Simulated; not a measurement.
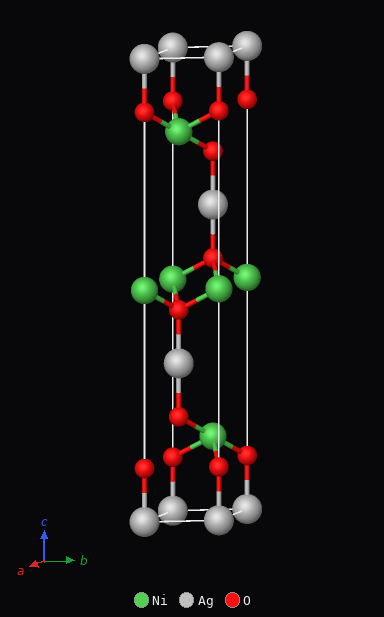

The crystal in a ball-and-stick representation, seen slightly off an axis. The wireframe shows the conventional unit cell. Cell: a = 2.99 Å, b = 2.99 Å, c = 18.67 Å, α = 90.00°, β = 90.00°, γ = 120.00°.

About the cell: it is a structure as deposited in the Crystallography Open Database, scaled to 104.9 % of the listed volume, and it is unrelaxed. A calculation with the program used it as input.

**What can be read from this drawing?**

Its composition is NiAgO₂. Space group: R-3m (No. 166). Lattice: rhombohedral (trigonal R). This arrangement goes by the name delafossite (3R) type. Cell content 3 Ni, 3 Ag, 6 O; Z = 3. Ni is coordinated by six O in a distorted octahedral arrangement at about 2.0 Å. The coordination shell of Ag holds two O in a linear arrangement at about 2.2 Å. O is surrounded by three Ni and one Ag in a distorted tetrahedral arrangement (about 2.0 Å to Ni, 2.2 Å to Ag). Not all metal-metal contacts are counted. The bonds build a three-dimensional framework.

Method used: unnamed code, DFT, PAW plane waves, r2SCAN. It ran with a basis cut at 500 eV, k-points about 0.35 Å⁻¹ apart, Gaussian smearing of 0.078 eV, collinear spins.

**Which atoms carry magnetic moments in this run, and how do they order?**

The state reached is ferromagnetic. Sizes: Ni 1.0 μB; net moment 2.0 μB in the run's cell of 8 atoms.

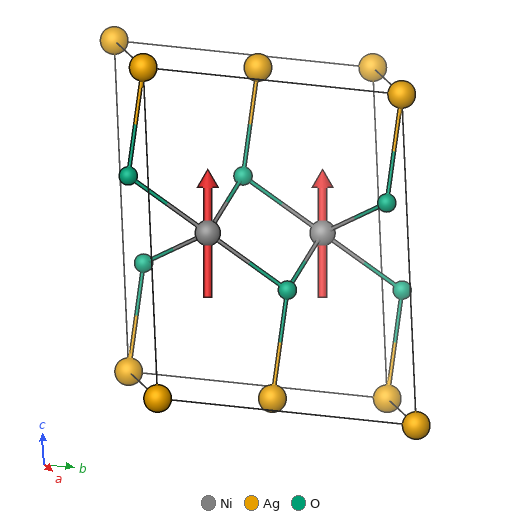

Site moments above 0.25 μB as arrows, small induced ones on non-metal atoms left out (red along the largest or up, blue against, purple across). The run's cell of 8 atoms is drawn in a reduced setting, so axes and origin can differ from the first picture.

**Predict the gap.**

A metal: bands cross the Fermi level.

**Give the Bader charge of each element.**

Ni +1.43 e; Ag +0.52 e; O -0.97 e.

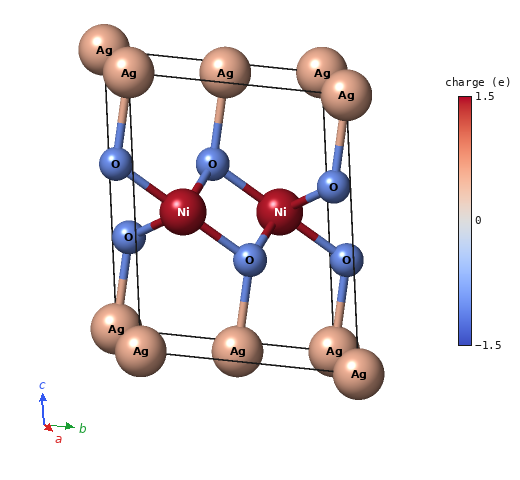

The atoms coloured by those charges. The run's cell of 8 atoms is drawn in a reduced setting, so axes and origin can differ from the first picture.

**Has the structure come to rest?**

No. The largest force is 0.39 eV/Å, on O. The pressure is -8.1 GPa, so the cell would contract.

The run behind this (8 atoms in its input) needed 4.5 min of wall time on one thread (processor not recorded). The program was a development build.
